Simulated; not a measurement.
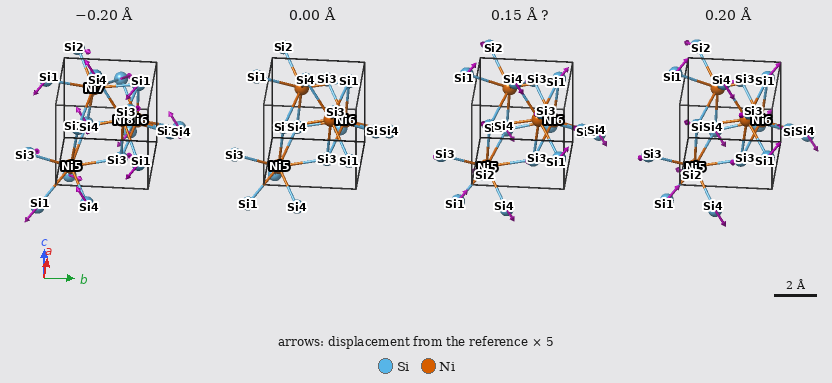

A crystal of SiNi (P2_13): a normal mode at the zone centre is frozen in with the cell fixed, the amplitude being the largest displacement of an atom. A ball-and-stick model of the cell of the calculation, seen from a free direction. Purple arrows: displacements from the reference.

Level of theory: DFT PBEsol, scalar-relativistic, plane waves, PAW. Set-up: plane-wave cutoff 420 eV; k-point mesh 10 × 10 × 10; occupations gaussian; smearing width 0.15 eV; no spin polarisation. Energies (free energies at the smearing named) are counted from the relaxed crystal.

```json
{"largest displacement (Å)": "−0.200", "energy change (meV/cell)": "868"}
{"largest displacement (Å)": "−0.150", "energy change (meV/cell)": "487"}
{"largest displacement (Å)": "−0.100", "energy change (meV/cell)": "216"}
{"largest displacement (Å)": "−0.050", "energy change (meV/cell)": "54"}
{"largest displacement (Å)": "0.000", "energy change (meV/cell)": "0"}
{"largest displacement (Å)": "0.050", "energy change (meV/cell)": "55"}
{"largest displacement (Å)": "0.100", "energy change (meV/cell)": "222"}
{"largest displacement (Å)": "0.150", "energy change (meV/cell)": "?"}
{"largest displacement (Å)": "0.175", "energy change (meV/cell)": "697"}
{"largest displacement (Å)": "0.200", "energy change (meV/cell)": "921"}
```

Question: Estimate the missing energy from the other rows, and compare with the calculation.

Answer: A straight line between the two neighbours gives 539 meV/cell. A cubic through the four nearest rows (0.050, 0.100, 0.175, 0.200) gives, with Lagrange weights, (−0.0667)(55) + (0.3333)(222) + (1.0667)(697) + (−0.3333)(921) = 507 meV/cell. The calculation gives 508 meV/cell, so the cubic is 1 meV/cell too low and the straight line 31 meV/cell too high, as the curve bends upwards here.

The whole profile:

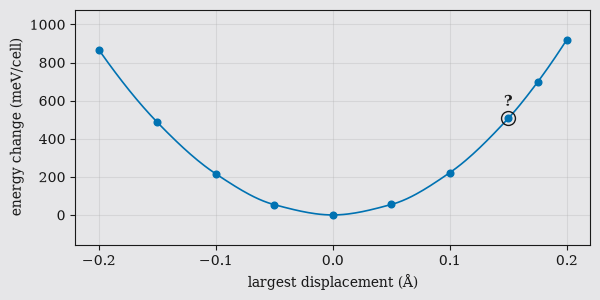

Limits of the set-up: an element that often carries a moment was run without spin polarisation.

Wall time of the runs, where recorded: PBEsol single point (10 runs, 8 atoms), 13 to 16 s each; PBEsol phonon run, 5.8 min. They ran on 2 threads of virtual AMD Turin (Zen 5). Launch command: `dft run input.yaml --threads 2 --pin off --max-ram 5120MiB --backend cpu --events-out ev --progress --plain --runs-dir out`. This isn't a like-for-like benchmark. The hosts were shared with other jobs. The program was a development build.
